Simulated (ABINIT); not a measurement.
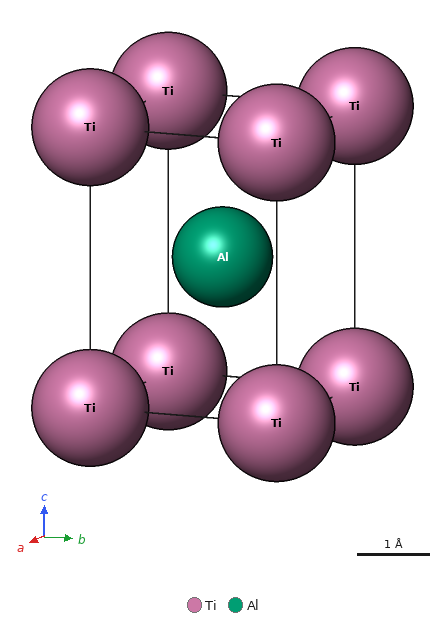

*The structure as given in the input (spheres-only view of the cell of the calculation, seen slightly off an axis). An atom can appear more than once, as a periodic image.*

## Run report: TiAl, geometry relaxation

- system: TiAl (P4/mmm, 2 atoms in the cell)
- method: Kohn-Sham DFT of a periodic cell, PBE, JTH PAW PBE v2.0, no spin polarisation (ABINIT 10.8.3)

The structure derives from an entry of the Crystallography Open Database. The geometry was changed: uniaxial strain of -1 %.

The program's output:
```
.Version 10.8.3 of ABINIT
 Symmetries : space group P4/m m m (#123); Bravais tP (primitive tetrag.)
================================================================================
 Values of the parameters that define the memory need of the present run
     intxc =       0    ionmov =       2      iscf =      17    lmnmax =      18
     lnmax =       6     mgfft =      30  mpssoang =       3    mqgrid =    3001
     natom =       2  nloc_mem =       2    nspden =       1   nspinor =       1
    nsppol =       1      nsym =      16    n1xccc =       1    ntypat =       2
    occopt =       3   xclevel =       2
       mpw =         617          nfft =       12000          nkpt =          40
 PAW method is used; the additional fine FFT grid is defined by:
   mgfftf=        40    nfftf =     36000
================================================================================
================================================================================

--------------------------------------------------------------------------------
------------- Echo of variables that govern the present computation ------------
--------------------------------------------------------------------------------
 -outvars: echo values of preprocessed input variables --------
            acell      1.0000000000E+00  1.0000000000E+00  1.0000000000E+00 Bohr
              amu      4.78800000E+01  2.69815390E+01
          chkprim           0
      chksymtnons           0
             ecut      1.50000000E+01 Hartree
           enunit           1
           ionmov           2
              ixc          11
         kptrlatt        7    0    0      0    7    0      0    0    6
          kptrlen      3.75320395E+01
            natom           2
            nband          12
            ngfft          20      20      30
          ngfftdg          30      30      40
             nkpt          40
            nstep         100
             nsym          16
            ntime          60
           ntypat           2
           occopt           3
        pawecutdg      3.00000000E+01 Hartree
         pawxcdev           0
           prtden           0
        prtebands           0
           prteig           0
            prtwf           0
            rprim      5.3617199334E+00  0.0000000000E+00  0.0000000000E+00
                       0.0000000000E+00  5.3617199334E+00  0.0000000000E+00
                       0.0000000000E+00  0.0000000000E+00  7.5938814393E+00
          spgroup         123
           tolmxf      5.00000000E-04
           tolsym      1.00000000E-06
           tolvrs      1.00000000E-09
           tsmear      1.83747000E-03 Hartree
            typat      1  2
           useylm           1
           xangst      0.0000000000E+00  0.0000000000E+00  0.0000000000E+00
                       1.4186499990E+00  1.4186499990E+00  2.0092544986E+00
            xcart      0.0000000000E+00  0.0000000000E+00  0.0000000000E+00
                       2.6808599667E+00  2.6808599667E+00  3.7969407196E+00
             xred      0.0000000000E+00  0.0000000000E+00  0.0000000000E+00
                       5.0000000000E-01  5.0000000000E-01  5.0000000000E-01
            znucl       22.00000   13.00000

================================================================================

 chkinp: Checking input parameters for consistency.

================================================================================
== DATASET  1 ==================================================================

--- !DatasetInfo
iteration_state: {dtset: 1, }
dimensions: {natom: 2, nkpt: 40, mband: 12, nsppol: 1, nspinor: 1, nspden: 1, mpw: 617, }
cutoff_energies: {ecut:  15.0, pawecutdg:  30.0, }
electrons: {nelect:   1.50000000E+01, charge:   0.00000000E+00, occopt:   3.00000000E+00, tsmear:   1.83747000E-03, }
meta: {optdriver: 0, ionmov: 2, optcell: 0, iscf: 17, paral_kgb: 0, }
...

 Exchange-correlation functional for the present dataset will be:
  GGA: Perdew-Burke-Ernzerhof functional - ixc=11
  J.P.Perdew, K.Burke, M.Ernzerhof, PRL 77, 3865 (1996)

 Real(R)+Recip(G) space primitive vectors, cartesian coordinates (Bohr,Bohr^-1):
 R(1)=  5.3617199  0.0000000  0.0000000  G(1)=  0.1865073  0.0000000  0.0000000
 R(2)=  0.0000000  5.3617199  0.0000000  G(2)=  0.0000000  0.1865073  0.0000000
 R(3)=  0.0000000  0.0000000  7.5938814  G(3)=  0.0000000  0.0000000  0.1316850
 Unit cell volume ucvol=  2.1830921E+02 bohr^3
 Angles (23,13,12)=  9.00000000E+01  9.00000000E+01  9.00000000E+01 degrees

 Coarse grid specifications (used for wave-functions):

 getcut: wavevector=  0.0000  0.0000  0.0000  ngfft=  20  20  30
         ecut(hartree)=     15.000   => boxcut(ratio)=   2.13951

 Fine grid specifications (used for densities):

 getcut: wavevector=  0.0000  0.0000  0.0000  ngfft=  30  30  40
         ecut(hartree)=     30.000   => boxcut(ratio)=   2.13634

--- Pseudopotential description ------------------------------------------------
- pspini: atom type   1  psp file is ./Ti.GGA_PBE-JTH.xml
 Pseudopotential format is: paw10
 basis_size (lnmax)=  6 (lmn_size= 18), orbitals=   0   0   1   1   2   2
 Spheres core radius: rc_sph= 2.30802695
 Shapefunction is BESSEL type: shapef(r,l)=aa(1,l)*jl(q(1,l)*r)+aa(2,l)*jl(q(2,l)*r)
 Radius for shape functions =  2.01037111
 Compensation charge density is not taken into account in XC energy/potential

- pspini: atom type   2  psp file is ./Al.GGA_PBE-JTH.xml
 Pseudopotential format is: paw10
 basis_size (lnmax)=  4 (lmn_size=  8), orbitals=   0   0   1   1
 Spheres core radius: rc_sph= 1.90363307
 Shapefunction is SIN type: shapef(r)=[sin(pi*r/rshp)/(pi*r/rshp)]**2
 Radius for shape functions =  1.60786206
 Compensation charge density is not taken into account in XC energy/potential

   3.27651119E+02                                ecore*ucvol(ha*bohr**3)
--------------------------------------------------------------------------------

================================================================================

=== [ionmov= 2] Broyden-Fletcher-Goldfarb-Shanno method (forces)
================================================================================

--- Iteration: ( 1/60) Internal Cycle: (1/1)
--------------------------------------------------------------------------------

---SELF-CONSISTENT-FIELD CONVERGENCE--------------------------------------------

--- !BeginCycle
iteration_state: {dtset: 1, itime: 1, icycle: 1, }
solver: {iscf: 17, nstep: 100, nline: 4, wfoptalg: 10, }
tolerances: {tolvrs: 1.00E-09, }
...

     iter   Etot(hartree)      deltaE(h)  residm     nres2
 ETOT  1  -59.878570439281    -5.988E+01 7.332E+00 6.549E+00
 ETOT  2  -60.791169118737    -9.126E-01 2.493E-01 1.089E+00
 ETOT  3  -60.786359788148     4.809E-03 7.480E-02 2.998E-01
 ETOT  4  -60.785371031658     9.888E-04 1.845E-02 3.550E-02
 ETOT  5  -60.785277394090     9.364E-05 3.495E-03 2.386E-03
 ETOT  6  -60.785271661351     5.733E-06 8.687E-04 1.045E-04
 ETOT  7  -60.785271544767     1.166E-07 1.655E-03 3.013E-05
 ETOT  8  -60.785271447684     9.708E-08 3.684E-04 5.772E-07
 ETOT  9  -60.785271448552    -8.674E-10 5.025E-04 2.107E-08
 ETOT 10  -60.785271448541     1.089E-11 1.431E-04 1.849E-09
 ETOT 11  -60.785271448536     5.237E-12 2.015E-04 8.649E-11

 At SCF step   11       nres2   =  8.65E-11 < tolvrs=  1.00E-09 =>converged.

 Cartesian components of stress tensor (hartree/bohr^3)
  sigma(1 1)= -5.31706050E-07  sigma(3 2)=  0.00000000E+00
  sigma(2 2)= -5.31706050E-07  sigma(3 1)=  0.00000000E+00
  sigma(3 3)= -4.89029380E-05  sigma(2 1)=  0.00000000E+00

--- !ResultsGS
iteration_state: {dtset: 1, itime: 1, icycle: 1, }
comment   : Summary of ground state results
lattice_vectors:
- [  5.3617199,   0.0000000,   0.0000000, ]
- [  0.0000000,   5.3617199,   0.0000000, ]
- [  0.0000000,   0.0000000,   7.5938814, ]
lattice_lengths: [   5.36172,    5.36172,    7.59388, ]
lattice_angles: [ 90.000,  90.000,  90.000, ] # degrees, (23, 13, 12)
lattice_volume:   2.1830921E+02
convergence: {deltae:  5.237E-12, res2:  8.649E-11, residm:  2.015E-04, diffor: null, }
etotal    :  -6.07852714E+01
entropy   :   0.00000000E+00
fermie    :   3.08465733E-01
cartesian_stress_tensor: # hartree/bohr^3
- [ -5.31706050E-07,   0.00000000E+00,   0.00000000E+00, ]
- [  0.00000000E+00,  -5.31706050E-07,   0.00000000E+00, ]
- [  0.00000000E+00,   0.00000000E+00,  -4.89029380E-05, ]
pressure_GPa:   4.9002E-01
xred      :
- [  0.0000E+00,   0.0000E+00,   0.0000E+00, Ti]
- [  5.0000E-01,   5.0000E-01,   5.0000E-01, Al]
cartesian_forces: # hartree/bohr
- [ -0.00000000E+00,  -0.00000000E+00,  -0.00000000E+00, ]
- [ -0.00000000E+00,  -0.00000000E+00,  -0.00000000E+00, ]
force_length_stats: {min:   0.00000000E+00, max:   0.00000000E+00, mean:   0.00000000E+00, }
...

 Integrated electronic density in atomic spheres:
 ------------------------------------------------
 Atom  Sphere_radius  Integrated_density
    1        2.30803         10.19331044
    2        1.90363          0.78589408

---OUTPUT-----------------------------------------------------------------------

 Cartesian coordinates (xcart) [bohr]
  0.00000000000000E+00  0.00000000000000E+00  0.00000000000000E+00
  2.68085996670000E+00  2.68085996670000E+00  3.79694071965000E+00
 Reduced coordinates (xred)
  0.00000000000000E+00  0.00000000000000E+00  0.00000000000000E+00
  5.00000000000000E-01  5.00000000000000E-01  5.00000000000000E-01
 Cartesian forces (fcart) [Ha/bohr]; max,rms= 0.00000E+00 0.00000E+00 (free atoms)
 -0.00000000000000E+00 -0.00000000000000E+00 -0.00000000000000E+00
 -0.00000000000000E+00 -0.00000000000000E+00 -0.00000000000000E+00
 Gradient of E wrt nuclear positions in reduced coordinates (gred)
  0.00000000000000E+00  0.00000000000000E+00  0.00000000000000E+00
  0.00000000000000E+00  0.00000000000000E+00  0.00000000000000E+00
 Total energy (etotal) [Ha]= -6.07852714485356E+01

 At Broyd/MD step   1, gradients are converged :
  max grad (force/stress) = 0.0000E+00 < tolmxf= 5.0000E-04 ha/bohr (free atoms)

================================================================================

 ----iterations are completed or convergence reached----

 Mean square residual over all n,k,spin=   99.801E-08; max=  20.151E-05
 reduced coordinates (array xred) for    2 atoms
       0.000000000000      0.000000000000      0.000000000000
       0.500000000000      0.500000000000      0.500000000000
 rms dE/dt=  0.0000E+00; max dE/dt=  0.0000E+00; dE/dt below (all hartree)
    1       0.000000000000      0.000000000000      0.000000000000
    2       0.000000000000      0.000000000000      0.000000000000

 cartesian coordinates (angstrom) at end:
    1      0.00000000000000     0.00000000000000     0.00000000000000
    2      1.41864999903739     1.41864999903739     2.00925449862531

 cartesian forces (hartree/bohr) at end:
    1     -0.00000000000000    -0.00000000000000    -0.00000000000000
    2     -0.00000000000000    -0.00000000000000    -0.00000000000000
 frms,max,avg= 0.0000000E+00 0.0000000E+00   0.000E+00  0.000E+00  0.000E+00 h/b

 cartesian forces (eV/Angstrom) at end:
    1     -0.00000000000000    -0.00000000000000    -0.00000000000000
    2     -0.00000000000000    -0.00000000000000    -0.00000000000000
 frms,max,avg= 0.0000000E+00 0.0000000E+00   0.000E+00  0.000E+00  0.000E+00 e/A
 length scales=  1.000000000000  1.000000000000  1.000000000000 bohr
              =  0.529177210544  0.529177210544  0.529177210544 angstroms
 Fermi (or HOMO) energy (eV) =   8.39378   Average Vxc (eV)= -10.64001
 Eigenvalues (   eV  ) for nkpt=  40  k points:
 kpt#   1, nband= 12, wtk=  0.00340, kpt=  0.0000  0.0000  0.0000 (reduced coord)
 -48.20539  -24.59802  -24.18102  -24.18102   -0.61951    6.58425    7.55288    8.24567
  10.53722   10.53722   11.65425   14.80272
 prteigrs : prtvol=0 or 1, do not print more k-points.

--- !EnergyTerms
iteration_state     : {dtset: 1, itime: 1, icycle: 1, }
comment             : Components of total free energy in Hartree
kinetic             :  8.61427298992707E+00
hartree             :  1.60474086520512E+01
xc                  : -4.32474499503351E+00
Ewald energy        : -4.00060940045105E+01
psp_core            :  1.50085796034283E+00
local_psp           : -4.30827681758763E+01
PAW spherical_terms :  4.66418621206860E-01
internal            : -6.07846489518922E+01
'-kT*entropy'       : -6.21220064705874E-04
total_energy        : -6.07852701719570E+01
total_energy_eV     : -1.65405146471543E+03
...

--- !EnergyTermsDC
iteration_state     : {dtset: 1, itime: 1, icycle: 1, }
comment             : '"Double-counting" decomposition of free energy'
band_energy         : -7.47581914330776E+00
Ewald energy        : -4.00060940045105E+01
psp_core            :  1.50085796034283E+00
xc_dc               : -1.56361881849901E+01
PAW spherical_terms :  8.32593143994571E-01
internal            : -6.07846502284709E+01
'-kT*entropy'       : -6.21220064705874E-04
total_energy_dc     : -6.07852714485356E+01
total_energy_dc_eV  : -1.65405149945290E+03
...

--- !EnergyTermsWithPAWCore
iteration_state     : {dtset: 1, itime: 1, icycle: 1, }
comment             : 'Components of total free energy, including PAW core contributions'
Total energy        : -1.09666247009286E+03
Total energy DC     : -1.09666247136944E+03
Total energy (eV)   : -2.98417060551685E+04
Total energy DC (eV): -2.98417060899059E+04
...

 Cartesian components of stress tensor (hartree/bohr^3)
  sigma(1 1)= -5.31706050E-07  sigma(3 2)=  0.00000000E+00
  sigma(2 2)= -5.31706050E-07  sigma(3 1)=  0.00000000E+00
  sigma(3 3)= -4.89029380E-05  sigma(2 1)=  0.00000000E+00

-Cartesian components of stress tensor (GPa)         [Pressure=  4.9002E-01 GPa]
- sigma(1 1)= -1.56433321E-02  sigma(3 2)=  0.00000000E+00
- sigma(2 2)= -1.56433321E-02  sigma(3 1)=  0.00000000E+00
- sigma(3 3)= -1.43877411E+00  sigma(2 1)=  0.00000000E+00

== END DATASET(S) ==============================================================
================================================================================

 -outvars: echo values of variables after computation  --------
            acell      1.0000000000E+00  1.0000000000E+00  1.0000000000E+00 Bohr
           etotal     -6.0785271449E+01
            fcart     -0.0000000000E+00 -0.0000000000E+00 -0.0000000000E+00
                      -0.0000000000E+00 -0.0000000000E+00 -0.0000000000E+00
            rprim      5.3617199334E+00  0.0000000000E+00  0.0000000000E+00
                       0.0000000000E+00  5.3617199334E+00  0.0000000000E+00
                       0.0000000000E+00  0.0000000000E+00  7.5938814393E+00
           strten     -5.3170604958E-07 -5.3170604957E-07 -4.8902938013E-05
                       0.0000000000E+00  0.0000000000E+00  0.0000000000E+00
           xangst      0.0000000000E+00  0.0000000000E+00  0.0000000000E+00
                       1.4186499990E+00  1.4186499990E+00  2.0092544986E+00
             xred      0.0000000000E+00  0.0000000000E+00  0.0000000000E+00
                       5.0000000000E-01  5.0000000000E-01  5.0000000000E-01
 Calculation completed.
```

The run was set up as follows.

Input:
```
pp_dirpath "./"
pseudos "Ti.GGA_PBE-JTH.xml, Al.GGA_PBE-JTH.xml"

acell 3*1.0
rprim
     5.3617199334     0.0000000000     0.0000000000
     0.0000000000     5.3617199334     0.0000000000
     0.0000000000     0.0000000000     7.5938814393
ntypat 2
znucl 22 13
natom 2
typat 1 2
xred
     0.0000000000     0.0000000000     0.0000000000
     0.5000000000     0.5000000000     0.5000000000
chkprim 0
chksymtnons 0
tolsym 1.0e-6

ecut 15.0
pawecutdg 30.0
pawxcdev 0

kptopt 1
ngkpt 7 7 6
nshiftk 1
shiftk 0.0 0.0 0.0

ixc 11

nband 12
occopt 3
tsmear 0.00183747

nstep 100
tolvrs 1.0e-9

iomode 3
prtwf 0
prtden 0
prteig 0
prtebands 0
enunit 1

ionmov 2
ntime 60
tolmxf 0.0005
```

Launched with:
```bash
abinit run.abi > log 2>&1
```

Results in brief:

| quantity | value |
| --- | --- |
| outcome | converged |
| space group (tolerance 0.01 Å) | P4/mmm (123) |
| electrons treated | 15 |
| free energy | −1654.0515 eV |
| Fermi energy | 8.394 eV |
| gap on the k-point mesh | none (metallic) |
| pressure | 0.49 GPa |
| final volume | 32.35 Å³ |
| largest force (length of the vector) | under 0.001 eV/Å |
| hardware | 1 thread of Arm Neoverse V1, 24 GiB of memory available, shared host |
| wall time | 11 s |
| peak memory | 0.09 GiB |
